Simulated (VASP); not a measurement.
**Geometry relaxation, with input and output: Ni2Si (part 3 of 3)**

Continued. System: Ni2Si (6 atoms in the cell). Method: Kohn-Sham DFT of a periodic cell, PBEsol, VASP PAW PBE potentials, recommended, spin-polarised (VASP 6.6.1); cutoff 250 eV, 6×6×5 k-mesh, fermi-dirac of 0.05 eV, collinear spins. The structure derives from an entry of the Crystallography Open Database. Some settings of this run were made unusual or wrong on purpose.

Geometry of the input (Å; fractional positions):
```
3.8360  0.0000  0.0000
-1.9180  3.3221  0.0000
0.0000  0.0000  4.9480
Ni 0.6667  0.3333  0.7500
Ni 0.3333  0.6667  0.2500
Ni 0.0000  0.0000  0.5000
Ni 0.0000  0.0000  0.0000
Si 0.6667  0.3333  0.2500
Si 0.3333  0.6667  0.7500
```

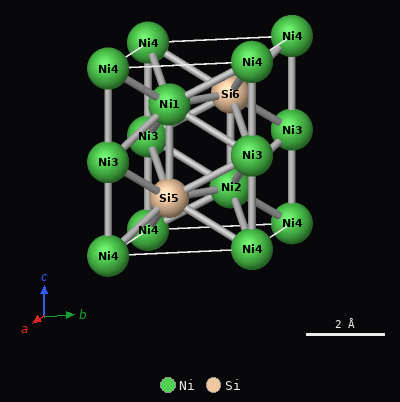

Figure 1. The geometry at step 2 of the log (ball-and-stick view of the cell of the calculation, seen slightly off an axis; atoms are numbered from 1 in the order of the input).

## Parts of OUTCAR, continued
```
 k-point     2 :       0.1667   -0.0000    0.0000
  band No.  band energies     occupation
      1      -0.8205      1.00000
      2       3.4798      1.00000
      3       5.3282      1.00000
      4       6.3666      1.00000
      5       6.6537      1.00000
      6       6.9196      1.00000
      7       7.7775      1.00000
      8       7.8048      1.00000
      9       7.9330      1.00000
     10       8.0832      1.00000
     11       8.2512      1.00000
     12       8.3941      1.00000
     13       9.5990      1.00000
     14       9.7108      1.00000
     15       9.7160      1.00000
     16      10.1456      1.00000
     17      10.2630      1.00000
     18      10.3523      1.00000
     19      10.3894      1.00000
     20      10.6008      1.00000
     21      11.0427      1.00000
     22      11.1407      1.00000
     23      11.8715      0.26552
     24      12.1996      0.00051
     25      12.6538      0.00000
     26      14.6687      0.00000
     27      15.0269      0.00000
     28      15.5043      0.00000
     29      15.9958      0.00000
     30      17.1577      0.00000

 k-point     3 :       0.3333    0.0000    0.0000
  band No.  band energies     occupation
      1       0.2368      1.00000
      2       3.2437      1.00000
      3       5.2725      1.00000
      4       6.0011      1.00000
      5       6.8062      1.00000
      6       7.1934      1.00000
      7       7.5724      1.00000
      8       7.9886      1.00000
      9       8.1302      1.00000
     10       8.2138      1.00000
     11       8.3692      1.00000
     12       8.6950      1.00000
     13       9.3073      1.00000
     14       9.3534      1.00000
     15       9.6164      1.00000
     16       9.6662      1.00000
     17      10.0205      1.00000
     18      10.2353      1.00000
     19      10.2952      1.00000
     20      10.4081      1.00000
     21      10.7793      1.00000
     22      10.8650      1.00000
     23      11.0293      1.00000
     24      11.1113      1.00000
     25      11.5548      0.99511
     26      13.7483      0.00000
     27      14.2183      0.00000
     28      15.0263      0.00000
     29      15.8386      0.00000
     30      18.1823      0.00000

 k-point     4 :       0.5000   -0.0000    0.0000
  band No.  band energies     occupation
      1       1.4747      1.00000
      2       2.2537      1.00000
      3       4.7230      1.00000
      4       6.6161      1.00000
      5       7.2334      1.00000
      6       7.3033      1.00000
      7       7.6390      1.00000
      8       7.8627      1.00000
      9       7.9049      1.00000
     10       8.4277      1.00000
     11       8.4740      1.00000
     12       8.9557      1.00000
     13       9.1430      1.00000
     14       9.1604      1.00000
     15       9.3736      1.00000
     16       9.4667      1.00000
     17       9.7472      1.00000
     18      10.1019      1.00000
     19      10.2206      1.00000
     20      10.2582      1.00000
     21      10.4229      1.00000
     22      10.5623      1.00000
     23      10.7693      1.00000
     24      11.1158      1.00000
     25      11.2601      0.99999
     26      13.1833      0.00000
     27      13.7835      0.00000
     28      14.9952      0.00000
     29      15.7620      0.00000
     30      18.1167      0.00000

 k-point     5 :       0.1667    0.1667    0.0000
  band No.  band energies     occupation
      1      -0.1050      1.00000
      2       3.4178      1.00000
      3       5.7989      1.00000
      4       6.0451      1.00000
      5       6.1785      1.00000
      6       6.9474      1.00000
      7       7.6956      1.00000
      8       7.9268      1.00000
      9       8.0671      1.00000
     10       8.2002      1.00000
     11       8.3986      1.00000
     12       8.5684      1.00000
     13       9.3540      1.00000
     14       9.4927      1.00000
     15       9.6387      1.00000
     16       9.8993      1.00000
     17      10.1088      1.00000
     18      10.2739      1.00000
     19      10.3109      1.00000
     20      10.5117      1.00000
     21      10.8283      1.00000
     22      11.0307      1.00000
     23      11.1406      1.00000
     24      11.2282      0.99999
     25      11.7461      0.81597
     26      14.4036      0.00000
     27      14.5964      0.00000
     28      14.7689      0.00000
     29      16.4334      0.00000
     30      17.0868      0.00000

 [... the levels of 15 k-points are left out ...]

 k-point    21 :       0.3333    0.3333    0.4000
  band No.  band energies     occupation
      1       2.7480      1.00000
      2       2.7481      1.00000
      3       5.0170      1.00000
      4       5.0170      1.00000
      5       5.2856      1.00000
      6       6.1816      1.00000
      7       7.7131      1.00000
      8       7.7131      1.00000
      9       8.4644      1.00000
     10       8.5331      1.00000
     11       8.8035      1.00000
     12       8.8036      1.00000
     13       9.1770      1.00000
     14       9.1771      1.00000
     15       9.3569      1.00000
     16       9.5418      1.00000
     17      10.0146      1.00000
     18      10.0146      1.00000
     19      10.3919      1.00000
     20      10.3919      1.00000
     21      10.4304      1.00000
     22      10.4918      1.00000
     23      10.4918      1.00000
     24      10.8401      1.00000
     25      11.6660      0.95653
     26      11.6660      0.95653
     27      16.7231      0.00000
     28      16.7231      0.00000
     29      18.9508      0.00000
     30      18.9509      0.00000
 Fermi energy:        11.8205855583

 spin component 2

 k-point     1 :       0.0000    0.0000    0.0000
  band No.  band energies     occupation
      1      -1.1912      1.00000
      2       3.4405      1.00000
      3       5.0763      1.00000
      4       6.4591      1.00000
      5       6.4591      1.00000
      6       7.6721      1.00000
      7       7.6722      1.00000
      8       7.7203      1.00000
      9       7.8231      1.00000
     10       7.8232      1.00000
     11       8.3872      1.00000
     12       8.3873      1.00000
     13       9.7006      1.00000
     14       9.7007      1.00000
     15       9.8434      1.00000
     16      10.3815      1.00000
     17      10.3817      1.00000
     18      10.3993      1.00000
     19      10.3993      1.00000
     20      10.5133      1.00000
     21      11.1811      1.00000
     22      11.1812      1.00000
     23      11.9946      0.02986
     24      14.6571      0.00000
     25      14.6572      0.00000
     26      14.7618      0.00000
     27      14.8372      0.00000
     28      14.8374      0.00000
     29      15.2473      0.00000
     30      16.2912      0.00000

 k-point     2 :       0.1667   -0.0000    0.0000
  band No.  band energies     occupation
      1      -0.8205      1.00000
      2       3.4798      1.00000
      3       5.3282      1.00000
      4       6.3666      1.00000
      5       6.6537      1.00000
      6       6.9196      1.00000
      7       7.7775      1.00000
      8       7.8048      1.00000
      9       7.9330      1.00000
     10       8.0832      1.00000
     11       8.2512      1.00000
     12       8.3941      1.00000
     13       9.5990      1.00000
     14       9.7108      1.00000
     15       9.7160      1.00000
     16      10.1456      1.00000
     17      10.2630      1.00000
     18      10.3523      1.00000
     19      10.3894      1.00000
     20      10.6008      1.00000
     21      11.0427      1.00000
     22      11.1407      1.00000
     23      11.8715      0.26552
     24      12.1996      0.00051
     25      12.6538      0.00000
     26      14.6687      0.00000
     27      15.0269      0.00000
     28      15.5043      0.00000
     29      15.9958      0.00000
     30      17.1577      0.00000

 k-point     3 :       0.3333    0.0000    0.0000
  band No.  band energies     occupation
      1       0.2368      1.00000
      2       3.2437      1.00000
      3       5.2725      1.00000
      4       6.0011      1.00000
      5       6.8062      1.00000
      6       7.1934      1.00000
      7       7.5724      1.00000
      8       7.9886      1.00000
      9       8.1302      1.00000
     10       8.2138      1.00000
     11       8.3692      1.00000
     12       8.6950      1.00000
     13       9.3073      1.00000
     14       9.3534      1.00000
     15       9.6164      1.00000
     16       9.6662      1.00000
     17      10.0205      1.00000
     18      10.2353      1.00000
     19      10.2952      1.00000
     20      10.4081      1.00000
     21      10.7793      1.00000
     22      10.8650      1.00000
     23      11.0293      1.00000
     24      11.1113      1.00000
     25      11.5548      0.99511
     26      13.7483      0.00000
     27      14.2183      0.00000
     28      15.0263      0.00000
     29      15.8386      0.00000
     30      18.1823      0.00000

 k-point     4 :       0.5000   -0.0000    0.0000
  band No.  band energies     occupation
      1       1.4747      1.00000
      2       2.2537      1.00000
      3       4.7230      1.00000
      4       6.6161      1.00000
      5       7.2334      1.00000
      6       7.3033      1.00000
      7       7.6390      1.00000
      8       7.8627      1.00000
      9       7.9049      1.00000
     10       8.4277      1.00000
     11       8.4740      1.00000
     12       8.9557      1.00000
     13       9.1430      1.00000
     14       9.1604      1.00000
     15       9.3736      1.00000
     16       9.4667      1.00000
     17       9.7472      1.00000
     18      10.1019      1.00000
     19      10.2206      1.00000
     20      10.2582      1.00000
     21      10.4229      1.00000
     22      10.5623      1.00000
     23      10.7693      1.00000
     24      11.1158      1.00000
     25      11.2601      0.99999
     26      13.1833      0.00000
     27      13.7835      0.00000
     28      14.9952      0.00000
     29      15.7620      0.00000
     30      18.1167      0.00000

 k-point     5 :       0.1667    0.1667    0.0000
  band No.  band energies     occupation
      1      -0.1050      1.00000
      2       3.4178      1.00000
      3       5.7989      1.00000
      4       6.0451      1.00000
      5       6.1785      1.00000
      6       6.9474      1.00000
      7       7.6956      1.00000
      8       7.9268      1.00000
      9       8.0671      1.00000
     10       8.2002      1.00000
     11       8.3986      1.00000
     12       8.5684      1.00000
     13       9.3540      1.00000
     14       9.4927      1.00000
     15       9.6387      1.00000
     16       9.8993      1.00000
     17      10.1088      1.00000
     18      10.2739      1.00000
     19      10.3109      1.00000
     20      10.5117      1.00000
     21      10.8283      1.00000
     22      11.0307      1.00000
     23      11.1406      1.00000
     24      11.2282      0.99999
     25      11.7461      0.81598
     26      14.4036      0.00000
     27      14.5964      0.00000
     28      14.7689      0.00000
     29      16.4334      0.00000
     30      17.0868      0.00000

 [... the levels of 15 k-points are left out ...]

 k-point    21 :       0.3333    0.3333    0.4000
  band No.  band energies     occupation
      1       2.7480      1.00000
      2       2.7481      1.00000
      3       5.0170      1.00000
      4       5.0170      1.00000
      5       5.2856      1.00000
      6       6.1816      1.00000
      7       7.7131      1.00000
      8       7.7131      1.00000
      9       8.4644      1.00000
     10       8.5331      1.00000
     11       8.8035      1.00000
     12       8.8036      1.00000
     13       9.1770      1.00000
     14       9.1771      1.00000
     15       9.3569      1.00000
     16       9.5418      1.00000
     17      10.0146      1.00000
     18      10.0146      1.00000
     19      10.3919      1.00000
     20      10.3919      1.00000
     21      10.4304      1.00000
     22      10.4918      1.00000
     23      10.4918      1.00000
     24      10.8401      1.00000
     25      11.6660      0.95653
     26      11.6660      0.95653
     27      16.7231      0.00000
     28      16.7231      0.00000
     29      18.9508      0.00000
     30      18.9509      0.00000

------------------------ aborting loop because EDIFF is reached ----------------------------------------

  FORCE on cell =-STRESS in cart. coord.  units (eV):
  Direction    XX          YY          ZZ          XY          YZ          ZX
  --------------------------------------------------------------------------------------
  -------------------------------------------------------------------------------------
  Total        0.0069601      0.0069601      0.0091299      0.0000000      0.0000000     -0.0000000
  in kB        0.1801719      0.1801719      0.2363398      0.0000000      0.0000000     -0.0000000
  external PRESSURE =       0.1988945 kB  Pullay stress =       0.0000000 kB

 VOLUME and BASIS-vectors are now :
 -----------------------------------------------------------------------------
  energy-cutoff  :      250.00
  volume of cell :       61.89
      direct lattice vectors                 reciprocal lattice vectors
     3.830917346 -0.000000000  0.000000000     0.261034084  0.150708099 -0.000000000
    -1.915458673  3.317671741 -0.000000000     0.000000000  0.301416197  0.000000000
     0.000000000 -0.000000000  4.869727528    -0.000000000  0.000000000  0.205350298

 POSITION                                       TOTAL-FORCE (eV/Angst)
 -----------------------------------------------------------------------------------
      1.91546      1.10589      3.65230         0.000000      0.000000      0.000000
     -0.00000      2.21178      1.21743        -0.000000     -0.000000     -0.000000
      0.00000     -0.00000      2.43486        -0.000000      0.000000      0.000000
      0.00000     -0.00000      4.86973        -0.000000      0.000000      0.000000
      1.91546      1.10589      1.21743         0.000000      0.000000      0.000000
     -0.00000      2.21178      3.65230        -0.000000     -0.000000      0.000000
 -----------------------------------------------------------------------------------
    total drift:                                0.000000     -0.000000      0.000000

  FREE ENERGIE OF THE ION-ELECTRON SYSTEM (eV)
  ---------------------------------------------------
  free  energy   TOTEN  =       -39.5003111079 eV

  energy  without entropy=      -39.4770884904  energy(sigma->0) =      -39.48869980

 reached required accuracy - stopping structural energy minimisation

 total charge

# of ion       s       p       d       tot
------------------------------------------
    1        0.541   0.676   8.572   9.788
    2        0.541   0.676   8.572   9.788
    3        0.457   0.599   8.477   9.534
    4        0.457   0.599   8.477   9.534
    5        0.727   0.913   0.000   1.639
    6        0.727   0.913   0.000   1.639
--------------------------------------------------
tot          3.449   4.376  34.098  41.922

 magnetization (x)

# of ion       s       p       d       tot
------------------------------------------
    1        0.000  -0.000  -0.000  -0.000
    2        0.000  -0.000  -0.000  -0.000
    3        0.000   0.000  -0.000  -0.000
    4        0.000   0.000  -0.000  -0.000
    5       -0.000   0.000   0.000   0.000
    6       -0.000   0.000   0.000   0.000
--------------------------------------------------
tot          0.000   0.000  -0.000  -0.000
```

## CONTCAR
```
SiNi2
   1.00000000000000
     3.8309173460541111   -0.0000000000000000    0.0000000000000000
    -1.9154586730270555    3.3176717414642845   -0.0000000000000000
     0.0000000000000000   -0.0000000000000000    4.8697275282625867
  Ni              Si
     4     2
Direct
     0.6666666667000030    0.3333333332999970    0.7500000000000000
     0.3333333332999970    0.6666666667000030    0.2500000000000000
     0.0000000000000000    0.0000000000000000    0.5000000000000000
     0.0000000000000000    0.0000000000000000    1.0000000000000000
     0.6666666667000030    0.3333333332999970    0.2500000000000000
     0.3333333332999970    0.6666666667000030    0.7500000000000000

  0.00000000E+00  0.00000000E+00  0.00000000E+00
  0.00000000E+00  0.00000000E+00  0.00000000E+00
  0.00000000E+00  0.00000000E+00  0.00000000E+00
  0.00000000E+00  0.00000000E+00  0.00000000E+00
  0.00000000E+00  0.00000000E+00  0.00000000E+00
  0.00000000E+00  0.00000000E+00  0.00000000E+00
```

## Trajectory as extended XYZ (Å, eV, eV/Å), 5 frames, from step=0 to step=4
```
6
Lattice="3.8360 0.0000 0.0000 -1.9180 3.3221 0.0000 0.0000 0.0000 4.9480" Properties=species:S:1:pos:R:3:forces:R:3 step=0 energy=-39.47120
Ni    1.9180    1.1074    3.7110    0.0000   0.0000   0.0000
Ni    0.0000    2.2147    1.2370    0.0000   0.0000   0.0000
Ni    0.0000    0.0000    2.4740    0.0000   0.0000   0.0000
Ni    0.0000    0.0000    0.0000    0.0000   0.0000   0.0000
Si    1.9180    1.1074    1.2370    0.0000   0.0000   0.0000
Si    0.0000    2.2147    3.7110    0.0000   0.0000   0.0000
6
Lattice="3.7921 0.0000 0.0000 -1.8961 3.2841 -0.0000 0.0000 0.0000 4.8167" Properties=species:S:1:pos:R:3:forces:R:3 step=1 energy=-39.43954
Ni    1.8961    1.0947    3.6125    0.0000   0.0000   0.0000
Ni    0.0000    2.1894    1.2042    0.0000   0.0000   0.0000
Ni    0.0000    0.0000    2.4083    0.0000   0.0000   0.0000
Ni    0.0000    0.0000    0.0000    0.0000   0.0000   0.0000
Si    1.8961    1.0947    1.2042    0.0000   0.0000   0.0000
Si    0.0000    2.1894    3.6125    0.0000   0.0000   0.0000
6
Lattice="3.8184 0.0000 0.0000 -1.9092 3.3068 -0.0000 0.0000 0.0000 4.8953" Properties=species:S:1:pos:R:3:forces:R:3 step=2 energy=-39.49634
Ni    1.9092    1.1023    3.6715    0.0000   0.0000   0.0000
Ni    0.0000    2.2045    1.2238    0.0000   0.0000   0.0000
Ni    0.0000    0.0000    2.4476    0.0000   0.0000   0.0000
Ni    0.0000    0.0000    4.8953    0.0000   0.0000   0.0000
Si    1.9092    1.1023    1.2238    0.0000   0.0000   0.0000
Si    0.0000    2.2045    3.6715    0.0000   0.0000   0.0000
6
Lattice="3.8341 -0.0000 0.0000 -1.9170 3.3204 -0.0000 0.0000 -0.0000 4.8633" Properties=species:S:1:pos:R:3:forces:R:3 step=3 energy=-39.50005
Ni    1.9170    1.1068    3.6475    0.0000   0.0000   0.0000
Ni    0.0000    2.2136    1.2158    0.0000   0.0000   0.0000
Ni    1.9170    3.3204    2.4317    0.0000   0.0000   0.0000
Ni    1.9170    3.3204    0.0000    0.0000   0.0000   0.0000
Si    1.9170    1.1068    1.2158    0.0000   0.0000   0.0000
Si    0.0000    2.2136    3.6475    0.0000   0.0000   0.0000
6
Lattice="3.8309 -0.0000 0.0000 -1.9155 3.3177 -0.0000 0.0000 -0.0000 4.8697" Properties=species:S:1:pos:R:3:forces:R:3 step=4 energy=-39.50031
Ni    1.9155    1.1059    3.6523    0.0000   0.0000   0.0000
Ni    0.0000    2.2118    1.2174    0.0000   0.0000   0.0000
Ni    0.0000    0.0000    2.4349    0.0000   0.0000   0.0000
Ni    0.0000    0.0000    4.8697    0.0000   0.0000   0.0000
Si    1.9155    1.1059    1.2174    0.0000   0.0000   0.0000
Si    0.0000    2.2118    3.6523    0.0000   0.0000   0.0000
```

Run time: the PBEsol cell relaxation behind this (6 atoms in its input) took 59 s on one MPI rank of AMD EPYC 9R45 (Zen 5). Command: `mpirun -np 1 vasp_std > vasp.out`. The host was shared, so the time is rough.
